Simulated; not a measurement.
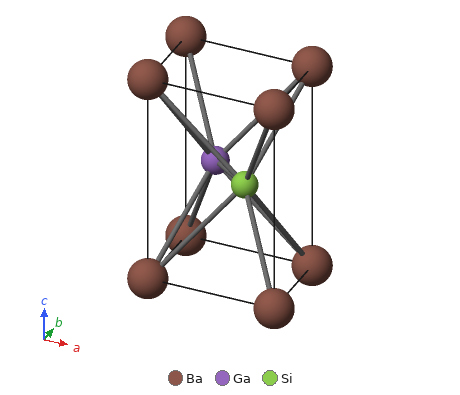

BaGaSi, space group P-6m2 (No. 187), a = 4.212 Å, b = 4.212 Å, c = 5.043 Å, α = 90.00°, β = 90.00°, γ = 120.00°

```tsv
site	Wyckoff	x	y	z
Ba	1a	0.0000	0.0000	0.0000
Ga	1d	0.3333	0.6667	0.5000
Si	1f	0.6667	0.3333	0.5000
```

Source: the geometry relaxed with the program, DFT PBEsol, scalar-relativistic, plane waves, PAW.

Q: Compute the Voronoi cell of each site (no radii): faces and volume.

A:
```json
{"site": "Ba", "faces above 1 % of the sphere": "18", "volume (Å³)": "32.74", "solid angle by neighbour (%)": "Si 41 Ga 41 Ba 18"}
{"site": "Ga", "faces above 1 % of the sphere": "9", "volume (Å³)": "22.37", "solid angle by neighbour (%)": "Si 59 Ba 41"}
{"site": "Si", "faces above 1 % of the sphere": "9", "volume (Å³)": "22.37", "solid angle by neighbour (%)": "Ga 59 Ba 41"}
```

Weighted by multiplicity the volumes add up to the cell volume, 77.5 Å³.

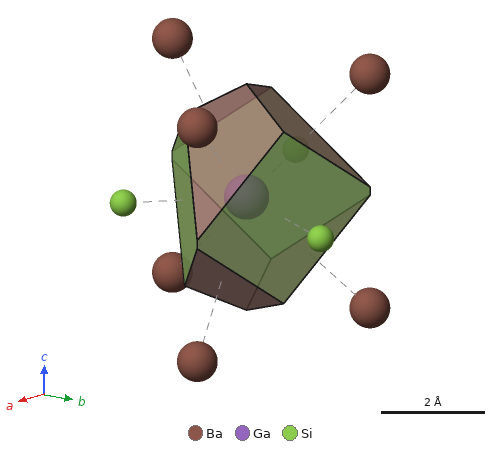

The computed Voronoi cell of Ga, with the neighbours that bound it.

A run of the PBEsol cell relaxation behind this (3 atoms in its input) took 68 s of wall time on one thread (processor not recorded). The program was a development build.
